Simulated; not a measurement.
## Electronic structure of In2Se3 in real space

The calculation's input:

```
crystal:
  lattice:
    - [3.9078048513, 0.0008979034, -0.00331577]
    - [1.9531019702, 3.3847194013, -0.006627369]
    - [0.0079462596, 0.013613366, 9.0381551153]
  atoms:
    - { symbol: In, position: [0.3333355822, 0.333352757, 0.798756649] }
    - { symbol: In, position: [0.6666644178, 0.666647243, 0.201243351] }
    - { symbol: Se, position: [0.0, 0.0, 0.0] }
    - { symbol: Se, position: [0.3333262007, 0.3332981987, 0.3506228413] }
    - { symbol: Se, position: [0.6666737993, 0.6667018013, 0.6493771587] }
basis:
  ecutwfc: 420
kpoints:
  mp_grid: { grid: [10, 10, 4] }
  band_path:
    path:
      - [[0.0, 0.0, 0.0], [0.49999903, -2.16e-06, 1.079e-05], [0.66666451, 0.33333038, 4.786e-05], [0.0, 0.0, 0.0], [0.0, 0.0, 0.5], [0.49999903, -2.16e-06, 0.50001079], [0.66666451, 0.33333038, 0.50004786], [0.0, 0.0, 0.5]]
      - [[0.49999903, -2.16e-06, 0.50001079], [0.49999903, -2.16e-06, 1.079e-05]]
      - [[0.66666451, 0.33333038, 0.50004786], [0.66666451, 0.33333038, 4.786e-05]]
    npoints: 14
hamiltonian:
  xc: pbesol
  dispersion: d3bj
scf:
  occupations: { method: gaussian, width: 0.1 }
  n_extra_bands: 12
output:
  forces: true
  stress: true
  eigenvalues: true
  populations: true
  dos: { projected: true, de: 0.02, nscf_kmesh: { grid: [15, 15, 6] } }
  bader: true
  write_density: true
  write_potential: true
  elf: true
  volumetric_format: npy
```

Run with:

```sh
dft run input.yaml --threads 1 --pin off --max-ram 2560MiB --backend cpu --events-out ev --progress --plain --runs-dir out
```

Below, planes, directions and counts refer to the conventional cell (a = 3.91 Å, b = 3.91 Å, c = 9.04 Å, α = 90.00°, β = 90.00°, γ = 120.00°).

Space group P-3m1 (the run itself found P-1); a cell that goes back to a database of computed crystals (as listed there, or changed since), not necessarily the ambient phase.

The calculation used DFT PBEsol+D3(BJ), scalar-relativistic, plane waves, PAW.

The density is the valence pseudo-density of a PAW calculation; it isn't the true density close to the nuclei.

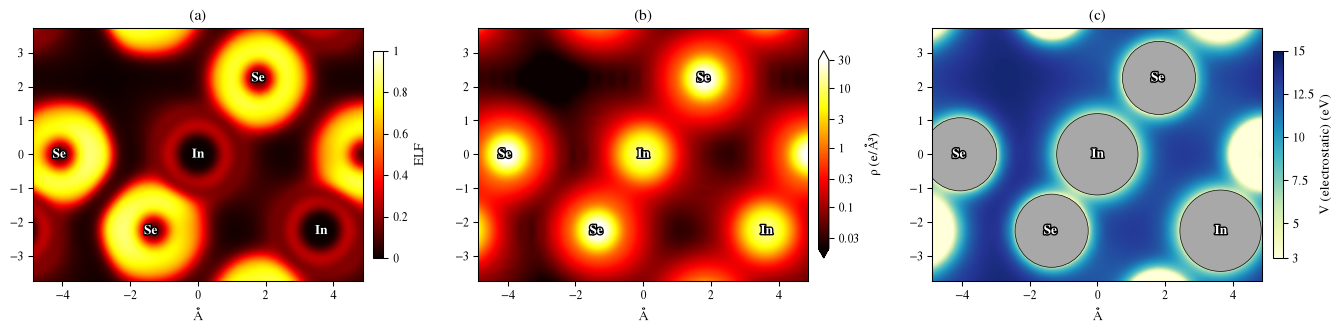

Figure 1. (a) ELF; (b) valence pseudo-density; (c) electrostatic potential (local pseudopotential plus Hartree) felt by an electron on the (110) plane of the conventional cell. Grey discs cover the atomic cores in the potential map.

**Describe what can be read from this map.**

The plane passes through In and Se nuclei.
In–Se (2.63 Å): ρ is about 0.41 e/Å³ halfway; the ELF is about 0.50 at the midpoint.
In–Se (2.90 Å): the density is about 0.25 e/Å³ at the midpoint; the ELF is about 0.40 at the midpoint and 0.20 at its lowest between the atoms.
Between the atoms the lowest density in this plane is 0.01 e/Å³.
The ELF also peaks beside Se, away from the bonds: lone-pair regions.
Outside the cores the potential energy rises away from the atoms and is highest about 2.6 Å from the nearest atoms; its zero is arbitrary.

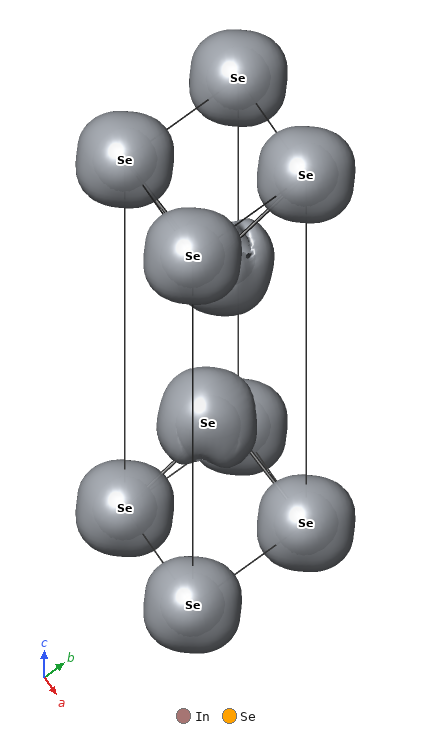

Figure 2. Isosurface of the electron localisation function at 0.75 (grey), seen at an oblique angle. Only the valence region is drawn (cores and ρ < 0.01 e/Å³ removed). Sticks mark near contacts.

**Identify the bonds, lone pairs and shells in this picture.**

At this value the surface marks out three regions wrapped around Se (the valence shell of each), counted in one cell of 5 atoms. Regions shared between cells count once.

**How much charge does the calculation move between the atoms?**

Electrons move from In towards Se. Bader charges: In +1.03 and Se −0.82 to −0.62 e.

**Metal or insulator at this level of theory?**

It is metallic or semimetallic at this level of theory: no gap opens.

Run time: the PBEsol+D3(BJ) single point behind this (5 atoms in its input) needed 4.1 min (wall time) on one thread of Intel Xeon Platinum 8375C (Ice Lake), with a peak memory of 2.1 GiB. The host was shared with other jobs. The program was a development build.
